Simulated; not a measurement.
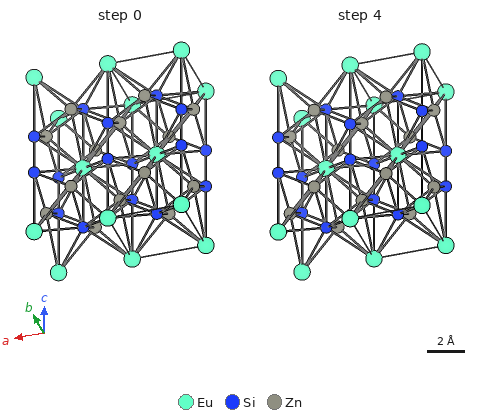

The structure of a crystal of EuZn2Si2 (set up in I4/mmm) before (left) and after (right) a relaxation, at one scale.

The picture is a ball-and-stick view of the conventional cell (2 times the calculation's cell), repeated 2 × 1 × 1 with one cell outlined, seen from a free direction. Lengths and directions refer to the drawn axes.

All numbers below come from an electronic-structure code, DFT PBEsol, scalar-relativistic, plane waves, PAW.

The input:
```yaml
crystal:
  lattice:
    - [-2.12749426, 2.12749426, 5.08981236]
    - [2.12749426, -2.12749426, 5.08981236]
    - [2.12749426, 2.12749426, -5.08981236]
  atoms:
    - { symbol: Eu, position: [0.0, 0.0, 0.0], spin: 7.42 }
    - { symbol: Si, position: [0.61649902, 0.61649902, 0.0] }
    - { symbol: Si, position: [0.38350098, 0.38350098, 0.0] }
    - { symbol: Zn, position: [0.25, 0.75, 0.5] }
    - { symbol: Zn, position: [0.75, 0.25, 0.5] }
basis:
  ecutwfc: 420
kpoints:
  mp_grid: { grid: [10, 10, 10] }
hamiltonian:
  xc: pbesol
scf:
  occupations: { method: gaussian, width: 0.05 }
  lower_state_search: "off"
output:
  forces: true
  stress: true
  eigenvalues: true
  populations: true
  hubbard: { sites: [{ species: Eu, l: f }] }
magnetization:
  spin_polarized: true
relax:
  adjacent_minimum: "off"
  f_tol: 0.005
  max_steps: 80
  cell: { stress_tol: 0.05 }
```

Command:
```bash
dft run input.yaml --threads 8 --pin off --max-ram 14336MiB --backend cpu --events-out ev --progress --plain --runs-dir out
```

Question: Describe what moved and what it gained.

Answer: After 3 accepted moves (4 points after the start) the energy has fallen by 11.9 meV per atom. Largest force component: 0.0073 eV/Å at the start, under 0.0001 eV/Å at the end. Pressure: −3.69 GPa at the start and −0.01 GPa at the end. The SCF was repeated once at an unchanged geometry on a basis and grid sized afresh for the cell, which shifted the energy by 0.4 meV per atom at most. The largest moves relative to the cell, 0.011 Å, are those of Si2 and Si3. Si2 goes along −c. Zn and Eu stay in place. The volume changes by −5.2 %, with a = b 4.255 → 4.153 Å (−2.4 %), c 10.180 → 10.135 Å (−0.4 %). Near-neighbour distances that change, for instance: Eu1–Si2 3.234 → 3.161 Å, Eu1–Zn4 3.317 → 3.276 Å, Si2–Zn4 2.524 → 2.484 Å, Si2–Si3 2.372 → 2.340 Å. The space group stays I4/mmm (No. 139). The run took 37 s on 8 threads of Arm Neoverse V2, on a shared host, peak memory 0.9 GiB.

Limits of the set-up: 4f states are treated without a Hubbard U.
